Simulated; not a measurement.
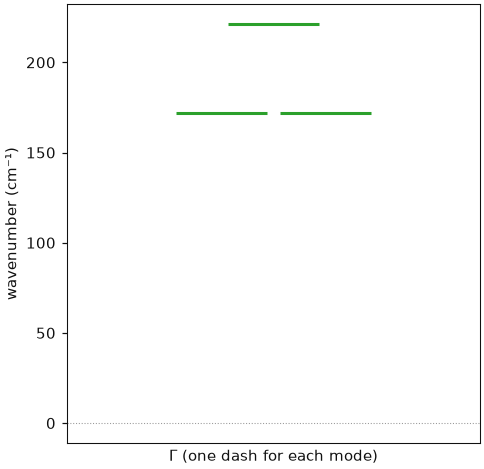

The figure shows the zone-centre optical phonon frequencies (the three acoustic modes are left out) for ZnPt, space group P4/mmm (No. 123).

The given structure:
```yaml
crystal:
  lattice:
    - [2.81050, 0.00000, 0.00000]
    - [0.00000, 2.81050, 0.00000]
    - [0.00000, 0.00000, 3.43854]
  atoms:
    - { symbol: Zn, position: [0.50000, 0.50000, 0.50000] }
    - { symbol: Pt, position: [0.00000, 0.00000, 0.00000] }
```

How it was computed, with an electronic-structure code: harmonic phonon frequencies at the zone centre with atoms at rest in the given cell, without the long-range term of polar modes, the three translations left out, imaginary frequencies are negative; plane waves with PAW datasets, Γ-centred k mesh. Level: PBEsol, no spin polarisation.

| setting | value |
| --- | --- |
| wave cutoff | 420 eV |
| k mesh | 14×14×12 |
| occupations | Fermi–Dirac |
| smearing width | 0.15 eV |
| pressure | 6 GPa |
| phonon method | linear response |

Q: What do the frequencies say about stability?

A: No frequency is imaginary, so the structure is stable to these displacements (zone-boundary modes weren't tested here).

Q: What is the highest frequency?

A: The highest mode lies at 221.2 cm⁻¹.

Q: List the optical modes with their degeneracies.

A: 172.0 (×2), 221.2 cm⁻¹.

Keep in mind: metal sensitive to the k mesh.

Timing: the PBEsol phonon run behind this took 72 s (wall time) on one thread of Arm Neoverse V2, with a peak memory of 0.95 GiB. Launch command: `dft run input.yaml --threads 1 --pin off --max-ram 3072MiB --backend cpu --events-out ev --progress --plain --runs-dir out`. The host was shared, and the program was a development build.
